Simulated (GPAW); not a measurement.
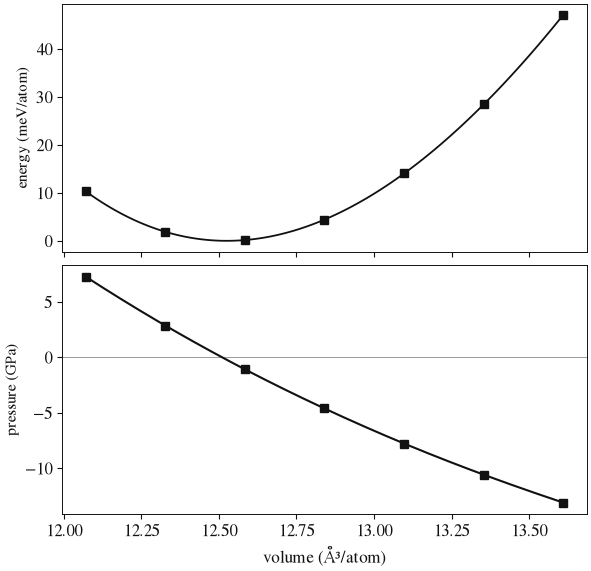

The plot gives the computed energy and pressure against volume for BaTiO₃, space group R3m (No. 160).

Cell as given: a = 4.004 Å, b = 4.004 Å, c = 4.004 Å, α = 89.84°, β = 89.84°, γ = 89.84°; 5 atoms.

Method: PAW DFT in plane waves, on a grid or in atomic orbitals, no spin polarisation; energies at scaled volumes of the given cell, shape and fractions fixed, counted from the fit's minimum, third-order Birch-Murnaghan fit (GPAW 26.7.0). Level: LDA.

```tsv
setting	value
k mesh	5×5×5
occupations	Fermi–Dirac
smearing width	0.05 eV
potentials	GPAW PAW data sets (gpaw data 1.2.1)
wave cutoff	800 eV
program settings	basis pw
```

Tabulate the plotted points.

| volume (Å³/atom) | energy (meV/atom) | pressure (GPa) |
| --- | --- | --- |
| 12.07 | 10.35 | 7.27 |
| 12.33 | 1.90 | 2.86 |
| 12.58 | 0.16 | −1.09 |
| 12.84 | 4.41 | −4.62 |
| 13.10 | 14.03 | −7.78 |
| 13.35 | 28.43 | −10.59 |
| 13.61 | 47.10 | −13.11 |

Limits of the calculation: the atomic fractions, and in a volume scan the shape, are frozen while scaling, which makes layered, chain and framework solids too stiff.

Time and hardware: the LDA equation of state behind this (5 atoms in its input) took 6.4 min (wall time) on one thread of AMD EPYC 7R43 (Zen 3). The host was shared, so the time is rough.
